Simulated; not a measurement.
System: Co.

Input file:

```
crystal:
  lattice:
    - [2.5045299482, 0.0, 0.0]
    - [-1.2522649741, 2.1689865596, 0.0]
    - [0.0, 0.0, 4.0740599388]
  atoms:
    - { symbol: Co, position: [0.6666666667, 0.3333333333, 0.75], spin: 2.0 }
    - { symbol: Co, position: [0.3333333333, 0.6666666667, 0.25], spin: 2.0 }
hamiltonian:
  xc: pbe
  pseudopotentials: { kind: paw }
magnetization:
  spin_polarized: true
kpoints:
  mp_grid: { grid: [12, 12, 7] }
scf:
  occupations: { method: fermi_dirac, width: 0.05 }
output:
  forces: true
  stress: true
  eigenvalues: true
  write_density: true
  write_potential: true
  elf: true
  volumetric_format: npy
```

Launched as:

```sh
dft run input.yaml --threads 2 --pin off --max-ram 5632MiB --backend cpu --events-out ev --progress --plain --runs-dir out
```

Below, planes, directions and counts refer to the conventional cell (a = 2.50 Å, b = 2.50 Å, c = 4.07 Å, α = 90.00°, β = 90.00°, γ = 120.00°).

Space group P6₃/mmc; a cell that goes back to a database of computed crystals (as listed there, or changed since), not necessarily the ambient phase; computed pressure about −4 GPa in this cell; spin-polarised.

Method: Kohn-Sham DFT of a periodic cell, PBE, built-in PAW.

### Predict the valence pseudo-density, electron localisation function and spin density between the atoms.

Co–Co (2.50 Å): ρ is about 0.35 e/Å³ halfway; the ELF is about 0.25 at the midpoint: no localised pair shows between them.
The largest spin moments sit on Co: +1.7 μB (×2) in one cell of 2 atoms: parallel main moments (a ferromagnetic arrangement) in this solution. The cell of the calculation (2 atoms) carries 3.3 μB of net spin moment.

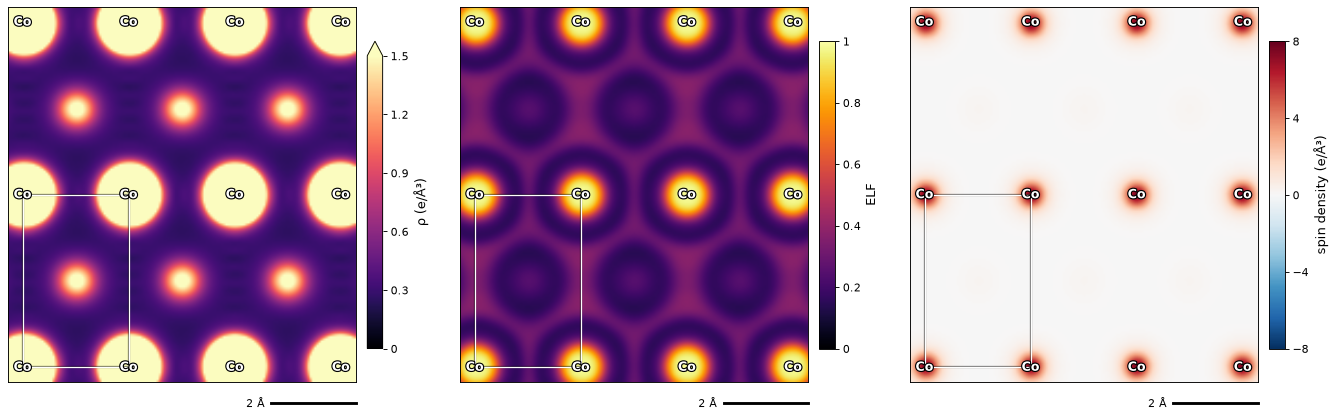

Computed valence pseudo-density, electron localisation function and spin density on the (100) plane of the conventional cell, in this order. Atoms just off the plane (Co, 0.7 Å away) can leave unmarked features too.

The density is the valence pseudo-density of a PAW calculation; it isn't the true density close to the nuclei.

Timing: the PBE single point behind this (2 atoms in its input) took 3 s of wall time on 2 threads of Arm Neoverse V2, with a peak memory of 0.35 GiB. The host was shared, and the program was a development build.
